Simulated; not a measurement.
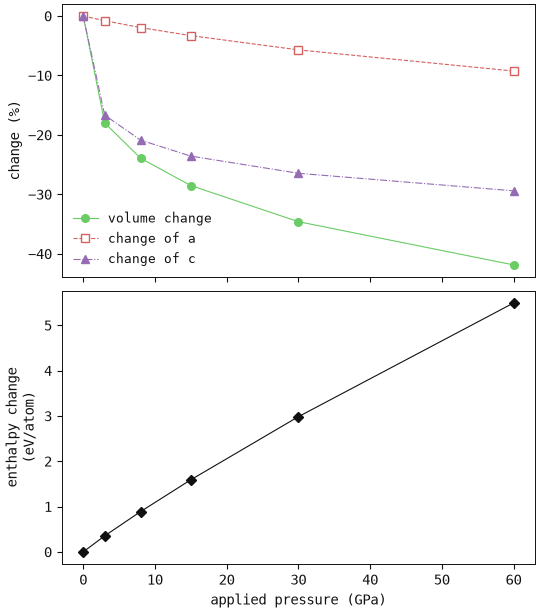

Volume change, change of a, change of c and enthalpy change against applied pressure for WS₂, space group P6_3/mmc (No. 194).

The change of b equals the change of a.

The volume change falls from 0.00 % at applied pressure 0 GPa to −41.87 % at 60 GPa. The change of a falls from 0.00 % at applied pressure 0 GPa to −9.26 % at 60 GPa. The change of c falls from 0.00 % at applied pressure 0 GPa to −29.41 % at 60 GPa. The enthalpy change rises from 0.00 eV/atom at applied pressure 0 GPa to 5.49 eV/atom at 60 GPa.

Method: volume, enthalpy and cell of a crystal along a series of hydrostatic pressures at zero temperature, keeping its symmetry; changes are against the given cell; the k mesh follows the cell and the gap; plane waves with PAW datasets, Γ-centred k mesh; energies extrapolated to zero smearing. Level: PBE, no spin polarisation.

```csv
setting,value
wave cutoff,420 eV
occupations,Gaussian
k mesh at zero pressure,12×12×2
smearing width at zero pressure,0.02 eV
```

The given structure:
```
W S
1.0
     3.18778    0.00000    0.00000
    -1.59389    2.76069    0.00000
     0.00000    0.00000   14.87128
W S
2 4
Direct
  0.33333 0.66667 0.25000
  0.66667 0.33333 0.75000
  0.33333 0.66667 0.64435
  0.66667 0.33333 0.14435
  0.33333 0.66667 0.85565
  0.66667 0.33333 0.35565
```

Caveats: a crossing between the sampled k points may be missed; weakly bound, no dispersion correction.

Cost: 6 timed runs behind this (inputs of 6 atoms) needed 5.1 to 56 s of wall time each (median 49 s), on 1 to 4 threads of Arm Neoverse V1 or Arm Neoverse V2. For example: PBE cell relaxation, 5.1 s on 4 threads. Launch command of the longest: `dft run input.yaml --threads 1 --pin off --max-ram 2560MiB --backend cpu --events-out ev --progress --plain --runs-dir out`. The hosts were shared, so the times are rough. The program was a development build.
